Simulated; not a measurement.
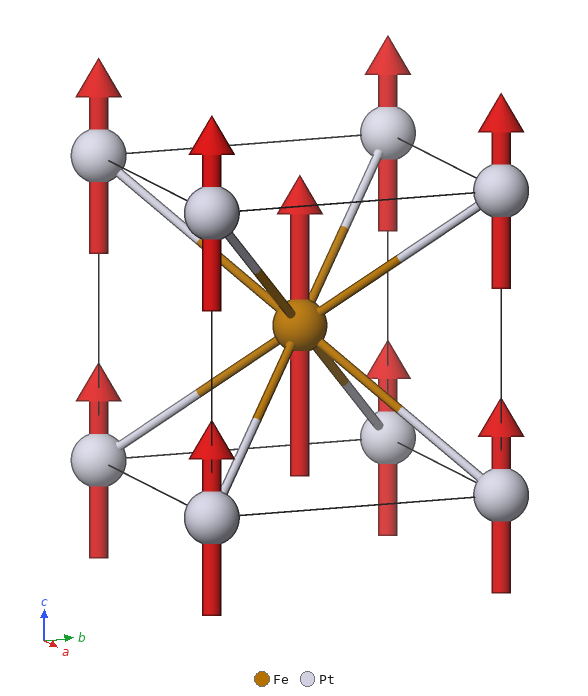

View slightly off an axis, drawn as a ball-and-stick model. Thin lines show the simulation cell, with boundary atoms drawn in all their periodic places. Arrows are the site magnetic moments above 0.25 μB; longer means larger, and red and blue are up and down (without spin-orbit coupling the axis itself is arbitrary).

This is the state reached for FePt. The calculation: DFT PBEsol, scalar-relativistic, plane waves, PAW, with 420 eV cutoff, a 14×14×14 grid in reciprocal space, Gaussian smearing of 0.1 eV, collinear spins.

What order do the moments form, and how large are they?

Ferromagnetic (within this cell). Site moments: 1 Fe +3.0 μB and 1 Pt +0.4 μB. The net spin moment of the whole cell is 3.4 μB.

Source of the structure: a structure as deposited in the Crystallography Open Database, with elements exchanged, so it need not be a known form of the compound. The picture shows the end point of a geometry optimisation with the program, DFT PBEsol, scalar-relativistic, plane waves, PAW.

Timing: the PBEsol cell relaxation behind this (2 atoms in its input) took 47 s of wall time on one thread of Arm Neoverse V1, with a peak memory of 0.42 GiB. The host was shared with other jobs. The program was a development build.
